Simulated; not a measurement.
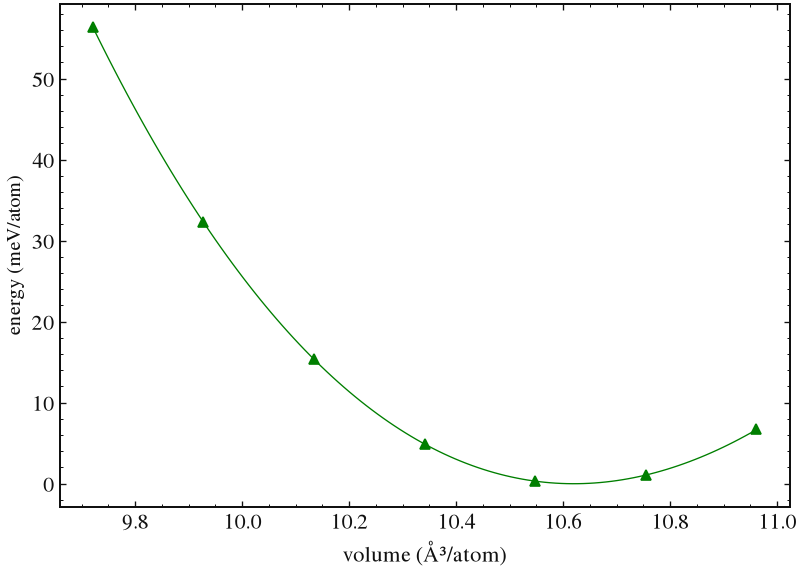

The plot gives the computed energy against volume for SiC, space group P6_3mc (No. 186).

Structure:
```yaml
crystal:
  lattice:
    - [3.07600, 0.00000, 0.00000]
    - [-1.53800, 2.66389, 0.00000]
    - [0.00000, 0.00000, 5.04800]
  atoms:
    - { symbol: Si, position: [0.66667, 0.33333, 0.50000] }
    - { symbol: Si, position: [0.33333, 0.66667, 0.00000] }
    - { symbol: C, position: [0.66667, 0.33333, 0.88500] }
    - { symbol: C, position: [0.33333, 0.66667, 0.38500] }
```

How it was computed, with an electronic-structure code: plane-wave DFT, no spin polarisation; energies at scaled volumes of the given cell, shape and fractions fixed, counted from the fit's minimum, third-order Birch-Murnaghan fit. Level: rPW86-PBE with rVV10.

k mesh 10×10×5; occupations Fermi–Dirac; smearing width 0.05 eV; potentials built-in PAW; wave cutoff 420 eV; density cutoff 2100 eV.

From this curve and the settings, what does the calculation give for the pressure at the same points?

The pressure falls from 21.59 GPa at volume 9.72 Å³/atom to −6.11 GPa at 10.96 Å³/atom, and changes sign near 10.62 Å³/atom.

```csv
volume (Å³/atom),pressure (GPa)
9.72,21.59
9.93,15.79
10.13,10.53
10.34,5.75
10.55,1.41
10.75,-2.53
10.96,-6.11
```

Keep in mind: the functional was run on potentials made for another functional; the atomic fractions, and in a volume scan the shape, are frozen while scaling, which makes layered, chain and framework solids too stiff.

Run time: the run behind this (4 atoms in its input) needed 45 s of wall time on 2 threads of Intel Xeon at 2.5 GHz (Skylake/Cascade Lake). The host was shared, so the time is rough. The program was a development build.
